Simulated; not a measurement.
**SnO$_{2}$: 8 runs along one coordinate**

System: SnO$_{2}$ (6 atoms in the cell).
Method: DFT LDA, scalar-relativistic, plane waves, PAW, no spin polarisation.

The 8 runs differ only in the geometry, by a shift of atoms along one path in a fixed cell. The shift s is measured from run 5: O4 moves along the Cartesian direction (−0.71, −0.71, 0.00), and O3, O5 and O6 with it in fixed proportion. The structure derives from a Materials Project entry.

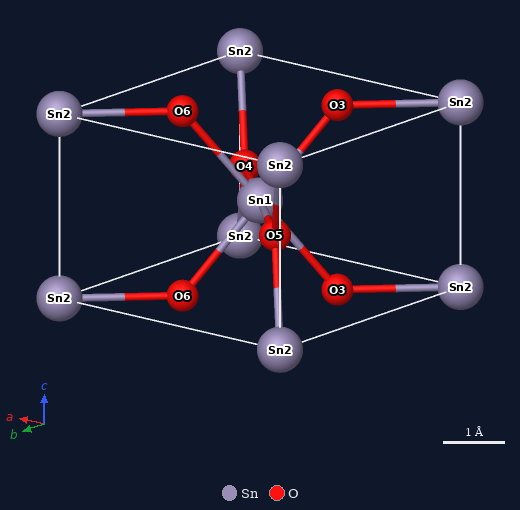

Figure 1. The structure of run 5 (ball-and-stick view of the cell of the calculation, seen at an oblique angle; atoms are numbered from 1 in the order of the input). An atom can appear more than once, as a periodic image.

## Input of run 5
```yaml
crystal:
  lattice:
    - [4.7212714761, 0.0, 0.0]
    - [0.0, 4.7242464798, 0.0]
    - [0.0, 0.0, 3.1900193999]
  atoms:
    - { symbol: Sn, position: [0.5, 0.5, 0.5] }
    - { symbol: Sn, position: [0.0, 0.0, 0.0] }
    - { symbol: O, position: [0.3130526515, 0.2990854795, 0.0] }
    - { symbol: O, position: [0.8130526515, 0.2009145205, 0.5] }
    - { symbol: O, position: [0.1869473485, 0.7990854795, 0.5] }
    - { symbol: O, position: [0.6869473485, 0.7009145205, 0.0] }
basis:
  ecutwfc: 420
kpoints:
  mp_grid: { grid: [6, 6, 8] }
hamiltonian:
  xc: lda
scf:
  occupations: { method: gaussian, width: 0.05 }
output:
  forces: true
  stress: true
  eigenvalues: true
```

Command:
```bash
dft run input.yaml --threads 2 --pin off --max-ram 5120MiB --backend cpu --events-out ev --progress --plain --runs-dir out
```

Run 6 differs from it as follows:
```diff
-    - { symbol: O, position: [0.3130526515, 0.2990854795, 0.0] }
-    - { symbol: O, position: [0.8130526515, 0.2009145205, 0.5] }
-    - { symbol: O, position: [0.1869473485, 0.7990854795, 0.5] }
-    - { symbol: O, position: [0.6869473485, 0.7009145205, 0.0] }
+    - { symbol: O, position: [0.2980812855, 0.3140587589, 0.0] }
+    - { symbol: O, position: [0.7980812855, 0.1859412411, 0.5] }
+    - { symbol: O, position: [0.2019187145, 0.8140587589, 0.5] }
+    - { symbol: O, position: [0.7019187145, 0.6859412411, 0.0] }
```

## Results, with one run withheld

| run | shift s of O4 (Å) | free energy per atom, from the lowest run given (meV) | pressure (GPa) | gap on the mesh (eV) | force along the path (eV/Å) |
| --- | --- | --- | --- | --- | --- |
| 1 | −0.1500 | 9.83 | −1.95 | 1.37 | 0.755 |
| 2 | −0.1250 | 7.00 | −1.50 | 1.35 | 0.606 |
| 3 | −0.1000 | 4.74 | −1.11 | 1.31 | 0.479 |
| 4 | −0.0500 | 1.64 | −0.49 | 1.23 | 0.276 |
| 5 | 0.0000 | 0.00 | −0.12 | 1.18 | 0.123 |
| 6 | 0.1000 | ? | ? | ? | ? |
| 7 | 0.1500 | 1.90 | −0.56 | 1.24 | −0.297 |
| 8 | 0.2000 | 5.21 | −1.21 | 1.32 | −0.508 |

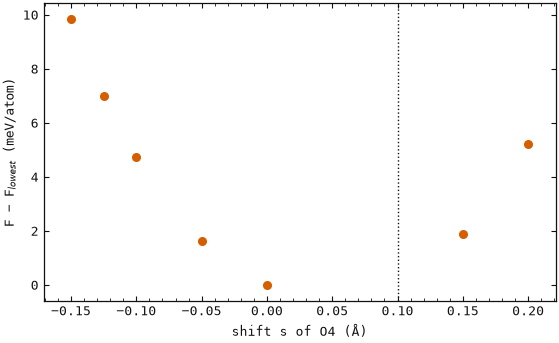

Figure 2. Free energy per atom of the runs given; the dotted line marks run 6.

What should run 6 give?

A cubic polynomial in the coordinate, fitted to the 7 runs given, misses them by at most 0.19 meV per atom. With x = s + 0.0107, it reads F = 0.084415 − 28.78 x + 272.85 x² − 107.81 x³ (meV per atom). At run 6 it gives 0.10 meV per atom, and the run itself gives 0.12. The slope of the fit gives a force −dF/ds of −0.166 eV/Å along the path (summed over the atoms that move), and the printed forces give −0.138 eV/Å. The fit has its minimum at s = 0.0438 Å. The gap on the mesh lies between 1.18 eV (run 5) and 1.37 eV (run 1); run 6 has 1.18 eV. These are gaps of this functional on this mesh, which can miss the band edges; they aren't the measured gap.

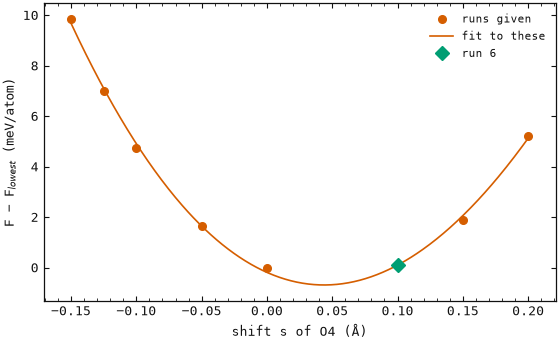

Figure 3. The fit and the withheld run.

## Output, shortened to warnings, some set-up lines, iterations and results (run 6)
```
Basis set: ecut = 420 eV, 1411 PW (Γ)
Symmetry: 8 space group operations
k-points: 80 of 288
Initial density: superposition of atomic densities (neutral atoms: chi_scale 0, normalization atom), corrected by the library's trained network
[...]
SCF iter   1: F=—  HF=-13980.423414 eV  |F-HF|=—  |Δ(HF+E_count)|=         —  Δρ=1.89e-2  dr2=2.11e-1  ethr=1.77e-3  ⟨swp⟩=6.0  Hψ=11237  notcnv=0  defer=6
SCF iter   2: F=—  HF=-13980.362134 eV  |F-HF|=—  |Δ(HF+E_count)|=   6.13e-2  Δρ=4.93e-3  dr2=6.87e-3  ethr=4.06e-4  ⟨swp⟩=2.3  Hψ=4448  notcnv=0  defer=146
SCF iter   3: F=—  HF=-13980.359741 eV  |F-HF|=—  |Δ(HF+E_count)|=   2.39e-3  Δρ=2.12e-3  dr2=1.71e-3  ethr=1.32e-5  ⟨swp⟩=2.6  Hψ=4400  notcnv=0  defer=66
SCF iter   4: F=—  HF=-13980.359188 eV  |F-HF|=—  |Δ(HF+E_count)|=   5.53e-4  Δρ=3.67e-4  dr2=6.87e-5  ethr=3.28e-6  ⟨swp⟩=2.0  Hψ=4343  notcnv=0  defer=66
SCF iter   5: F=—  HF=-13980.359184 eV  |F-HF|=—  |Δ(HF+E_count)|=   4.42e-6  Δρ=7.53e-5  dr2=2.91e-6  ethr=1.32e-7  ⟨swp⟩=1.3  Hψ=2700  notcnv=0  defer=66
SCF iter   6: F=-13980.359185 eV  HF=-13980.359185 eV  |F-HF|=3.30e-8  |Δ(HF+E_count)|=   8.32e-7  Δρ=1.02e-5  dr2=7.96e-8  ethr=1.92e-10  ⟨swp⟩=8.2  Hψ=12687  notcnv=0
SCF 1 converged in 6 iterations: F = -13980.359185 eV  dr2 = 7.96e-8
SCF converged after 6 iterations
Free energy (F): -13980.359185 eV
Harris-Foulkes:  -13980.359185 eV  (|F-HF|=3.30e-8)
Internal energy: -13980.359185 eV  (E = F + TS)
E sigma→0 (E₀):  -13980.359185 eV
Fermi energy:    9.816834 eV
--- Per-component energies (eV) ---
  E_band       = -127.119391
  E_kinetic    = 1081.527710
  E_local      = -2848.300175  (includes V_loc(G=0)·N_el)
  E_nonlocal   = 151.043208
  E_hartree    = 1473.942530
  E_xc         = -1042.077524
  E_vxc        = -564.526889  (∫ρ·V_xc dr)
  E_paw        = -8602.746970  (= ΣΔE_a)
  E_vpaw       = -894.775747  (= ΣTr[D̂ρ^β])
  E_aug_tail   = 0.010175  (compensation charges beyond the density's cutoff)
  E_ewald      = -4194.995621
  E_core_change = 1.237482  (= ΣΔE_core)
  E_smearing   = -0.000000  (= −TS)
  E_closure    = 0.000000  (closes the sum)
  Σ components = -13980.359185   (vs F -13980.359185, Δ=0.00e0)
--- Forces (eV/Å), atoms counted from 1 ---
  atom   1  Sn     0.00000000    -0.00000000     0.00000000
  atom   2  Sn     0.00000000    -0.00000000     0.00000000
  atom   3  O      0.02853612    -0.02034855     0.00000000
  atom   4  O      0.02853612     0.02034855     0.00000000
  atom   5  O     -0.02853612    -0.02034855    -0.00000000
  atom   6  O     -0.02853612     0.02034855    -0.00000000
  max |Σ_I F_I| component: 0.00e0 eV/Å
--- Stress (GPa, compression-positive) ---
       -0.457543       0.000000       0.000000
        0.000000       0.122687       0.000000
        0.000000       0.000000      -0.124847
  P = ⅓ Tr σ = -0.1532 GPa (-1.532 kbar)
```

Cost: 8 timed runs behind this (LDA single point; inputs of 6 atoms) took 3.1 to 3.4 s of wall time each (median 3.3 s), on 2 threads of virtual AMD Turin (Zen 5). The hosts were shared, and the program was a development build.
